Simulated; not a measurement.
SnTe

```yaml
crystal:
  lattice:
    - [3.72359, 0.00000, 0.00000]
    - [0.00000, 3.72359, 0.00000]
    - [0.00000, 0.00000, 3.72359]
  atoms:
    - { symbol: Te, position: [0.50000, 0.50000, 0.50000] }
    - { symbol: Sn, position: [0.00000, 0.00000, 0.00000] }
```

Space group Pm-3m; a structure from a database of computed crystals, not necessarily the ambient phase.

Level of theory: Kohn-Sham DFT of a periodic cell, PBEsol with D3(BJ), built-in PAW.

### What will maps of the valence pseudo-density and electron localisation function show?

Sn–Te (3.22 Å): ρ is about 0.2 e/Å³ halfway; the ELF peaks at about 0.60 in the valence shell of Te, 1.2 Å from its nucleus, and drops to about 0.30 between the two atoms.

### Does the calculation make it a metal, or give it a gap?

It has no gap at the Fermi level in this calculation.

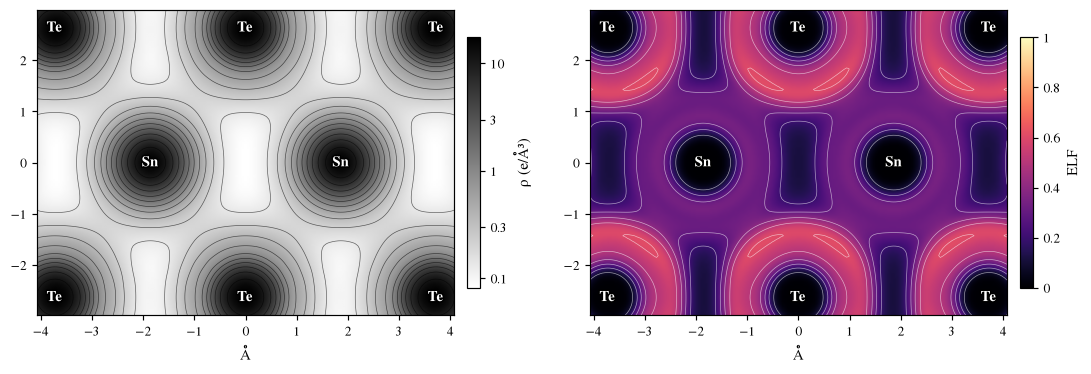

Computed valence pseudo-density and electron localisation function on the (011) plane of the conventional cell, in this order. 

Core electrons are frozen (PAW), and the valence fields are smoothed inside the atomic spheres.

Timing: the PBEsol+D3(BJ) cell relaxation behind this (2 atoms in its input) took 4.3 s (wall time) on 2 threads of Arm Neoverse V2, with a peak memory of 0.34 GiB. The command was `dft run input.yaml --threads 2 --pin off --max-ram 5632MiB --backend cpu --events-out ev --progress --plain --runs-dir out`. The host was shared with other jobs. The program was a development build.
